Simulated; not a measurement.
System: SrCu₂As₂, space group I4/mmm (No. 139).

The given structure:
```cif
data_structure
_symmetry_space_group_name_H-M 'P 1'
_symmetry_Int_Tables_number 1
_cell_length_a 6.1675
_cell_length_b 6.1675
_cell_length_c 6.1675
_cell_angle_alpha 140.329
_cell_angle_beta 140.329
_cell_angle_gamma 57.355
_cell_volume 94.79
loop_
_atom_site_label
_atom_site_type_symbol
_atom_site_fract_x
_atom_site_fract_y
_atom_site_fract_z
_atom_site_occupancy
Sr1 Sr 0.00000 0.00000 0.00000 1
Cu1 Cu 0.25000 0.75000 0.50000 1
Cu2 Cu 0.75000 0.25000 0.50000 1
As1 As 0.62973 0.62973 0.00000 1
As2 As 0.37027 0.37027 0.00000 1
```

How it was computed, with an electronic-structure code: volume and cell lengths of one structure relaxed by several density functionals; plane waves with PAW datasets, Γ-centred k mesh. All runs: no spin polarisation.

```json
{"setting": "occupations", "value": "Gaussian"}
{"setting": "smearing width", "value": "0.1 eV"}
```

The space group named is that of the starting cell.

Predict the volume by functional. The cases: LDA; PBE; PBE+D3(BJ).

LDA gives 17.80 Å³/atom, PBE+D3(BJ) 18.42 Å³/atom and PBE 19.44 Å³/atom.

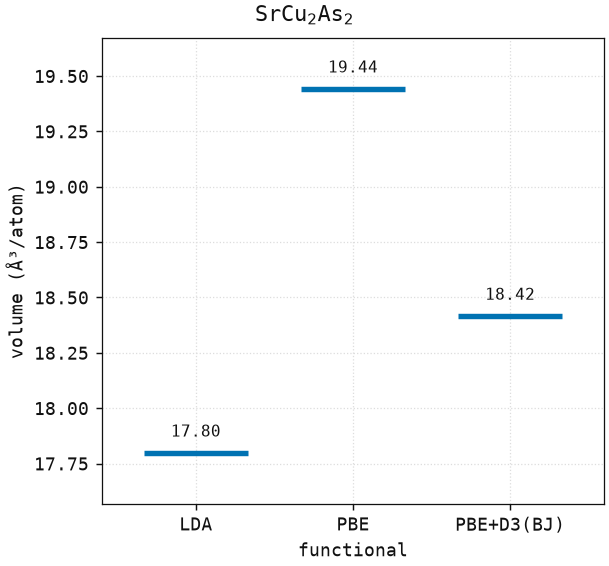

Wall-clock times with 5 atoms in the input, where recorded: PBE+D3(BJ) cell relaxation, 1.8 min; PBE cell relaxation, 2 min; LDA cell relaxation, 2.5 min. They ran on 2 threads of Arm Neoverse V2. This isn't a like-for-like benchmark. The hosts were shared with other jobs. The program was a development build.
